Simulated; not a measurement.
# VSi$_{7}$O$_{16}$ (cell with a defect): what the fields show

```
V Si O
1.0
     4.98175    4.98175    0.00000
     4.98175   -4.98175    0.00000
     0.00000    0.00000   -7.33543
V Si O
1 7 16
Direct
  0.50000 0.00000 0.50000
  0.50000 0.50000 0.01288
  0.00000 0.50000 0.50000
  0.00000 0.00000 0.98712
  0.24114 0.24445 0.24278
  0.25555 0.74114 0.75722
  0.75886 0.75555 0.24278
  0.74445 0.25886 0.75722
  0.16676 0.41239 0.37460
  0.17683 0.92606 0.86498
  0.69491 0.94284 0.35785
  0.67963 0.42859 0.89272
  0.42606 0.32317 0.13502
  0.44284 0.80509 0.64215
  0.92859 0.82037 0.10728
  0.91239 0.33324 0.62540
  0.07141 0.17963 0.10728
  0.08761 0.66676 0.62540
  0.57394 0.67683 0.13502
  0.55716 0.19491 0.64215
  0.30509 0.05716 0.35785
  0.32037 0.57141 0.89272
  0.83324 0.58761 0.37460
  0.82317 0.07394 0.86498
```

Spin-polarised.

Level of theory: DFT PBEsol, scalar-relativistic, plane waves, PAW.

The density is the valence pseudo-density of a PAW calculation; it isn't the true density close to the nuclei.

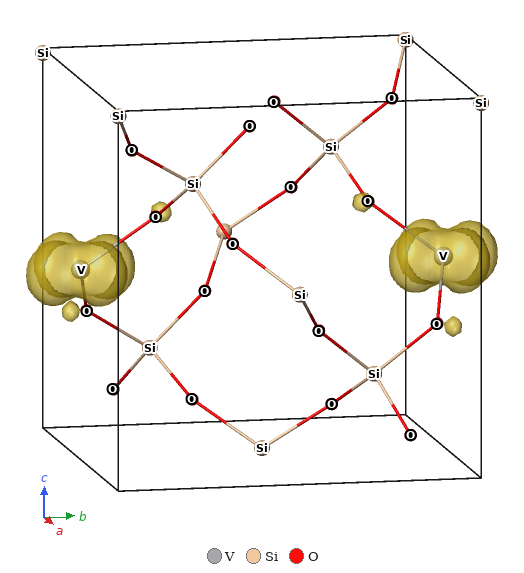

Figure 1. Isosurfaces of the magnetisation density (up minus down) at +0.06 (yellow) and −0.06 e/Å³ (cyan), seen slightly off an axis. Sticks mark near contacts.

### Which atoms carry the moments, and with what signs?

The spin density sits on V: +0.7 μB in one cell of 24 atoms: a single local moment. The cell of the calculation (24 atoms) carries 1.0 μB of net spin moment. Only one sign reaches the isovalue.

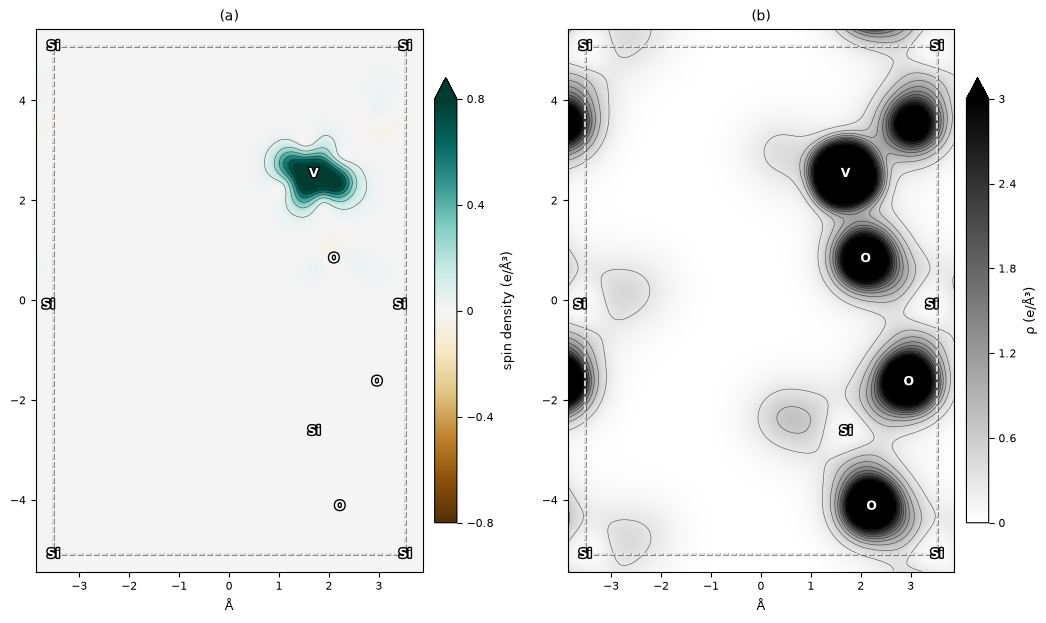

Figure 2. (a) spin density (up minus down); (b) valence charge density (pseudo) on the (101̄) plane of the calculation cell.

### Interpret the plot.

- The section cuts through V, Si and O sites.
- Atoms just off the plane (O, 0.4 Å away) can leave unmarked features too.
- Si–O (1.62 Å): ρ is about 1.2 e/Å³ halfway.
- V–O (1.77 Å): ρ at the midpoint is about 1.1 e/Å³.
- Between the atoms the lowest density in this plane is 0.002 e/Å³.

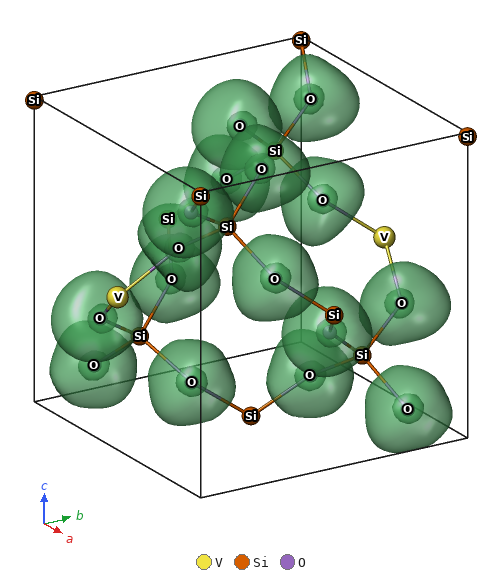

Figure 3. Isosurface of the electron localisation function at 0.65 (green), seen at an oblique angle. Core shells and regions of very low density are left out. Sticks mark near contacts.

### Identify the bonds, lone pairs and shells in this picture.

The ELF exceeds this value in 16 regions on O in which the atom's valence shell and bonds are merged, counted in one cell of 24 atoms. Regions shared between cells count once.


Si–O (1.61 Å): the ELF peaks at about 0.85 between the atoms (a short, strongly polar bond). V–O (1.77 Å): the ELF peaks at about 0.80 in the valence shell of O, 0.6 Å from its nucleus, and is about 0.25 at the midpoint; no shared electron pair shows on this line.

### Does the calculation make it a metal, or give it a gap?

It is gapped, with a Kohn–Sham gap of 0.25 eV on the k-point mesh, an upper bound to the gap of this method.

Cost: the PBEsol relaxation behind this (24 atoms in its input) needed 14 s of wall time on 8 threads of Arm Neoverse V1, with a peak memory of 0.63 GiB. Launch command: `dft run input.yaml --threads 8 --pin off --max-ram 16384MiB --backend cpu --events-out ev --progress --plain --runs-dir out`. The host was shared, so the time is rough. The program was a development build.
